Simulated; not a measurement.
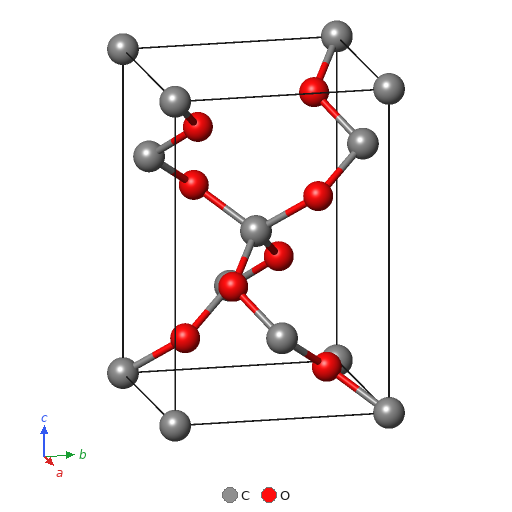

System: CO₂, space group I-42d (No. 122). The picture shows the conventional cell.

Starting cell:
```xyz
6
Lattice="-1.9546 1.9546 2.9673 1.9546 -1.9546 2.9673 1.9546 1.9546 -2.9673" Properties=species:S:1:pos:R:3 pbc="T T T"
C     0.0000    1.9546    1.4836
C     0.0000    0.0000    0.0000
O    -0.9773    1.3002    2.2254
O     2.9319    0.6544   -0.7418
O     0.6544    0.9773    0.7418
O     1.3002    0.9773    3.7091
```

Input of one of the runs behind the figure:
```
crystal:
  lattice:
    - [-1.974727, 1.974727, 3.014058]
    - [1.974727, -1.974727, 3.014058]
    - [1.974727, 1.974727, -3.014058]
  atoms:
    - { symbol: C, position: [0.75, 0.25, 0.5] }
    - { symbol: C, position: [0.0, 0.0, 0.0] }
    - { symbol: O, position: [0.709798, 0.125, 0.084798] }
    - { symbol: O, position: [0.040202, 0.625, 0.915202] }
    - { symbol: O, position: [0.375, 0.290202, 0.415202] }
    - { symbol: O, position: [0.875, 0.959798, 0.584798] }
basis:
  ecutwfc: 500
kpoints:
  mp_grid: { grid: [8, 8, 8] }
hamiltonian:
  xc: r2scan
scf:
  occupations: { method: gaussian, width: 0.02 }
output:
  forces: true
  stress: true
  eigenvalues: true
relax:
  adjacent_minimum: "off"
  f_tol: 0.005
  max_steps: 80
  cell: { stress_tol: 0.05 }
```

Launched with:
```bash
dft run input.yaml --threads 2 --pin off --max-ram 5120MiB --backend cpu --events-out ev --progress --plain --runs-dir out
```

Calculation: third-order Birch-Murnaghan fit to density functional energies at scaled volumes of the given relaxed cell, shape and atoms relaxed at each volume (as far as symmetry leaves them free); energies count from the fitted minimum; plane waves with PAW datasets, Γ-centred k mesh. Level: r2SCAN, no spin polarisation.

```csv
setting,value
wave cutoff,500 eV
k mesh,8×8×8
occupations,Gaussian
smearing width,0.02 eV
```

Describe the result: the energy above the minimum, pressure and gap on the k mesh against volume. The volume takes the values 7.104, 7.331, 7.557, 7.784, 8.011 Å³/atom.

A third-order Birch–Murnaghan fit gives V0 = 7.56 Å³/atom, B0 = 155 GPa and B′ = 3.6. The energy above the minimum is 14.5 meV/atom at volume 7.104 Å³/atom and 11.9 meV/atom at 8.011 Å³/atom; the lowest computed point is at volume 7.557 Å³/atom (0.0 meV/atom), and no other minimum shows. The pressure falls from 10.75 GPa at volume 7.104 Å³/atom to −8.10 GPa at 8.011 Å³/atom, and changes sign near 7.56 Å³/atom. The gap on the k mesh stays open and runs from 8.630 eV at volume 7.104 Å³/atom to 8.497 eV at 8.011 Å³/atom.

| volume (Å³/atom) | energy above the minimum (meV/atom) | pressure (GPa) | gap on the k mesh (eV) |
| --- | --- | --- | --- |
| 7.104 | 14.5 | 10.75 | 8.630 |
| 7.331 | 3.5 | 5.03 | 8.621 |
| 7.557 | 0.0 | 0.04 | 8.595 |
| 7.784 | 3.1 | −4.30 | 8.552 |
| 8.011 | 11.9 | −8.10 | 8.497 |

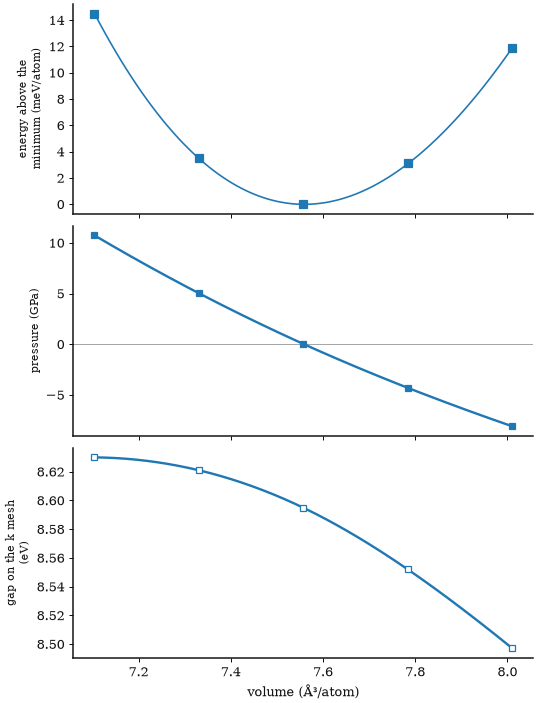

Wall-clock times with 6 atoms in the input, where recorded: r2SCAN fixed-volume relaxation (4 runs), 26 to 36 s each; r2SCAN cell relaxation, 46 s. They ran on 2 threads of Arm Neoverse V1. The times give a sense of scale, and aren't a controlled comparison. The hosts were shared, so the times are rough. The program was a development build.
